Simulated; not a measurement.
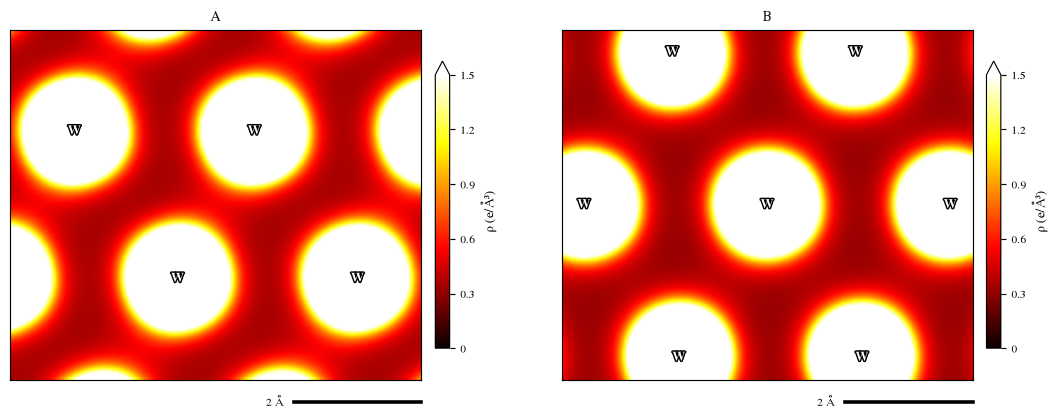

W. The valence electron density of two cells that differ in size and shape, on the (001) plane of each (indices in the axes of the calculation cell), at one length scale and on one colour scale; one has 15.6 and the other 16.2 Å³ an atom.

Level of theory: DFT LDA, scalar-relativistic, plane waves, PAW.

Core electrons are frozen (PAW), and the valence fields are smoothed inside the atomic spheres.

### Which is the denser cell? Describe the effect of the change.

Panel A is the smaller cell, by 4 % in volume. From the larger cell to the smaller, the shortest W–W contact goes from 2.76 to 2.60 Å, and the density at its midpoint from 0.41 to 0.53 e/Å³; the pressure goes from −9 to 6 GPa.

PAW datasets: the set soft_1.

Of two timed runs behind this (LDA single point), the shorter took 5.3 s of wall time and the longer 9.4 s, on one thread of AMD EPYC 9R45 (Zen 5). The hosts were shared, and the program was a development build.
